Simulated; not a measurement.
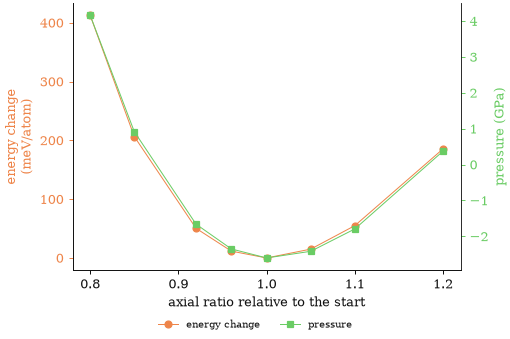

Calculation: deformation of a crystal at fixed volume, lengths along the axis scaled against those across it, fractional coordinates fixed, by plane-wave density functional theory with PAW datasets, free energies less that of the undisturbed cell, pressure positive in compression; scalar-relativistic. Level: PBEsol, no spin polarisation.

- wave cutoff: 420 eV
- k mesh: 12×12×12
- occupations: Gaussian
- smearing width: 0.05 eV
- k shift: (0, 0, 0) (mesh steps)
- start: as given
- path: axial
- axis direction: (0, 0, 1) (Cartesian unit vector)

Structure:
```xyz
4
Lattice="2.0274 1.1705 6.6343 -2.0274 1.1705 6.6343 0.0000 -2.3410 6.6343" Properties=species:S:1:pos:R:3 pbc="T T T"
In    0.0000    0.0000    9.9564
Ga    0.0000    0.0000    0.0044
P     0.0000    0.0000    2.3799
P     0.0000    0.0000   12.5381
```

Figure. Energy change and pressure against relative axial ratio for InGaP₂, space group R3m (No. 160).

The energy change is 413 meV/atom at relative axial ratio 0.80 and 186 meV/atom at 1.20; the lowest computed point is at relative axial ratio 1.00 (0 meV/atom). The pressure goes from 4.163 GPa at relative axial ratio 0.80 to 0.376 GPa at 1.20, not monotonically, with a low of −2.602 GPa at 1.00, and changes sign near 0.87 and 1.18.

Note: gap closes along the scan on a mesh chosen for the insulator; reference crystal is not relaxed; the atomic fractions, and in a volume scan the shape, are frozen while scaling, which makes layered, chain and framework solids too stiff.

Run times: 8 of the runs behind this (PBEsol single point; inputs of 4 atoms) took 24 to 29 s of wall time each (median 26 s), on one thread of Intel Xeon Platinum 8488C (Sapphire Rapids). Launch command: `dft run input.yaml --threads 1 --pin off --max-ram 2560MiB --backend cpu --events-out ev --progress --plain --runs-dir out`. The hosts were shared, so the times are rough. The program was a development build.
